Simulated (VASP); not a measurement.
Sb2Te3 (space group R-3m, No. 166): an entry of the Crystallography Open Database, as set up for an electronic-structure calculation.

```
CELL_PARAMETERS angstrom
4.26400 0.00000 0.00000
-2.13200 3.69273 0.00000
0.00000 0.00000 30.45800
ATOMIC_POSITIONS crystal
Te 0.00000 0.00000 0.00000
Te 0.00000 0.00000 0.21280
Te 0.66667 0.33333 0.12053
Sb 0.33333 0.66667 0.26787
Sb 0.33333 0.66667 0.06547
Te 0.66667 0.33333 0.33333
Te 0.66667 0.33333 0.54613
Te 0.33333 0.66667 0.45387
Sb 0.00000 0.00000 0.60120
Sb 0.00000 0.00000 0.39880
Te 0.33333 0.66667 0.66667
Te 0.33333 0.66667 0.87947
Te 0.00000 0.00000 0.78720
Sb 0.66667 0.33333 0.93453
Sb 0.66667 0.33333 0.73213
```

Describe the stacking along c, with columns A (0, 0), B (1/3, 2/3), C (2/3, 1/3) of the hexagonal mesh.

Te(A) – Sb(B) – Te(C) – Te(A) – Sb(B) – Te(C) – Sb(A) – Te(B) – Te(C) – Sb(A) – Te(B) – Sb(C) – Te(A) – Te(B) – Sb(C) (15 layers in 30.46 Å).

Te layers alone: ACACBCBAB, a mixed type, (chh) in Jagodzinski's notation.

Sb: six octahedral sites, counted in one hexagonal cell. Three of the nine gaps between Te layers are empty, 2.81 Å wide.

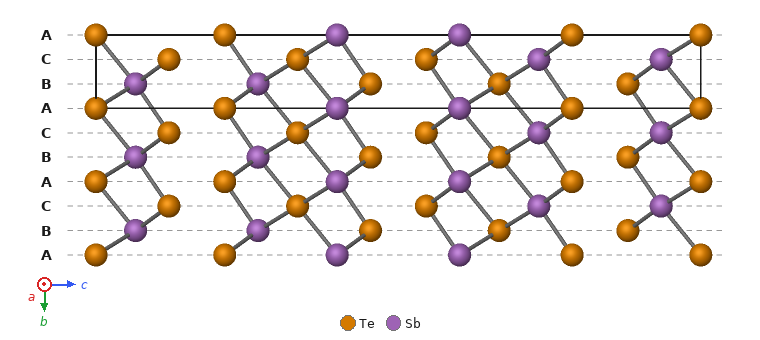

The picture looks along a close-packed row of the hexagonal mesh; c points to the right. The dashed lines mark the three columns A (0, 0), B (1/3, 2/3) and C (2/3, 1/3). The sequence starts with the first layer at or above the cell's origin.

The PBE single point behind this (5 atoms in its input) took 9.2 min on one MPI rank of Intel Xeon 6975P-C (Granite Rapids). The command was `mpirun -np 1 vasp_std > vasp.out`. The host was shared, so the time is rough.
